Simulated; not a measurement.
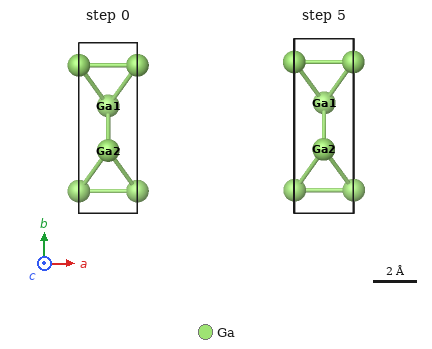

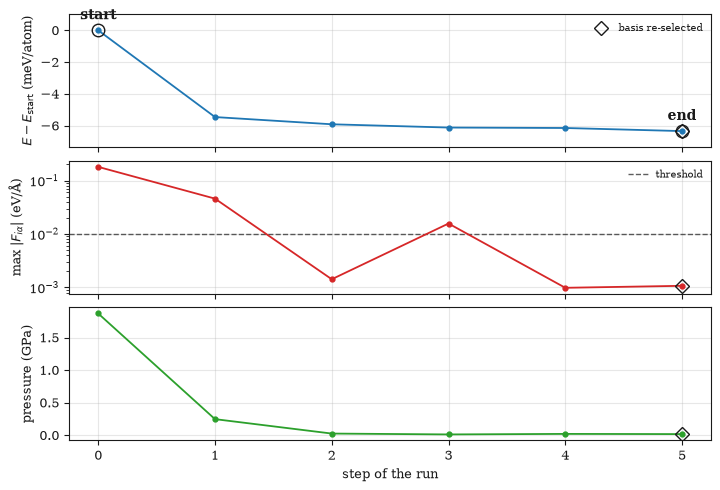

First and last geometry of a relaxation of solid Ga (set up in C2/c), with the history of the run. The picture is a ball-and-stick view of the conventional cell (2 times the calculation's cell), seen along the c axis. Lengths and directions refer to the drawn axes.

Phase: beta-Ga.

Computed with DFT, PBE, plane waves (420 eV) with PAW, scalar-relativistic. (plane-wave cutoff 420 eV; k-point mesh 12 × 12 × 10; occupations fermi dirac; smearing width 0.1 eV; no spin polarisation; cell and atoms relaxed; force threshold 0.01 eV/Å; at most 60 steps)

### Did the run converge, and what did it change?

It converged. The energy falls by 6.3 meV per atom in 4 accepted moves (5 points after the start). Largest force component: 0.18 eV/Å at the start, 0.0011 eV/Å at the end. The pressure goes from 1.87 to 0.02 GPa. The SCF was repeated once at an unchanged geometry on a basis and grid sized afresh for the cell, which shifted the energy by 0.2 meV per atom at most. The largest moves relative to the cell, 0.018 Å, are those of Ga1 and Ga2. Ga1 goes along +b. Cell: a 2.766 → 2.794 Å (+1.0 %), b 8.053 → 8.251 Å (+2.5 %), c 3.332 → 3.338 Å (+0.2 %), β 92.0° → 93.5°. Volume +3.6 %. Some distances before and after: Ga1–Ga2 2.688 → 2.759 Å, Ga1–Ga2 (another image) 2.920 → 2.956 Å, Ga1–Ga1 2.766 → 2.794 Å, Ga1–Ga2 (another image) 2.863 → 2.859 Å. The space group stays C2/c (No. 15).

The PBE relaxation behind this (2 atoms in its input) took 1.8 min of wall time on one thread of Intel Xeon Platinum 8259CL (Skylake/Cascade Lake). Command: `dft run input.yaml --threads 1 --pin off --max-ram 3584MiB --backend cpu --events-out ev --progress --plain --runs-dir out`. The host was shared with other jobs. The program was a development build.
